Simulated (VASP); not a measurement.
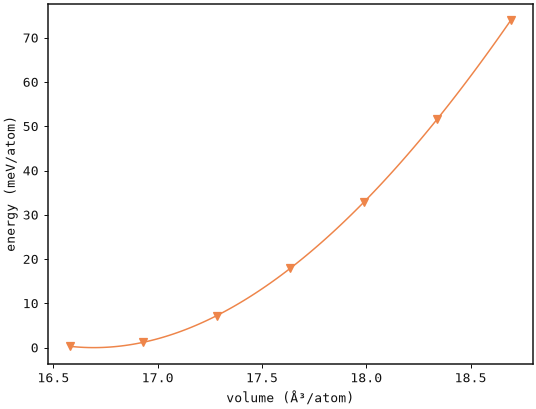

Plotted: energy against volume.

Calculation (VASP 6.6.1): plane-wave DFT, no spin polarisation; energies at scaled volumes of the given cell, shape and fractions fixed, counted from the fit's minimum, third-order Birch-Murnaghan fit. Level: PBEsol.

> For which of these solids was it computed?
A. Ga, I4/mmm (No. 139)
B. Bi, Im-3m (No. 229)
C. Ti, P6_3/mmc (No. 194)

C, Ti: energy from 0.30 meV/atom to 74.02 meV/atom, V0 16.69 Å³/atom, B0 117 GPa. The others give: Ga, energy from 0.04 meV/atom to 12.37 meV/atom, V0 17.65 Å³/atom, B0 62.2 GPa; Bi, energy from 0.20 meV/atom to 45.43 meV/atom, V0 30.05 Å³/atom, B0 60.2 GPa.

For Bi, limits of the calculation: spin-orbit coupling left out, heavy elements.

For Ga, limits of the calculation: the atomic fractions, and in a volume scan the shape, are frozen while scaling, which makes layered, chain and framework solids too stiff.

For Ti, limits of the calculation: the atomic fractions, and in a volume scan the shape, are frozen while scaling, which makes layered, chain and framework solids too stiff.

Wall times: PBEsol single point (3 runs), 14 to 44 s each; PBEsol equation of state (21 runs), 13 s to 4.9 min each. They ran on one MPI rank of Intel Xeon Platinum 8259CL (Skylake/Cascade Lake) or Intel Xeon Platinum 8375C (Ice Lake). Each time covers all that its run computed. The hosts were shared with other jobs, which can slow a run.
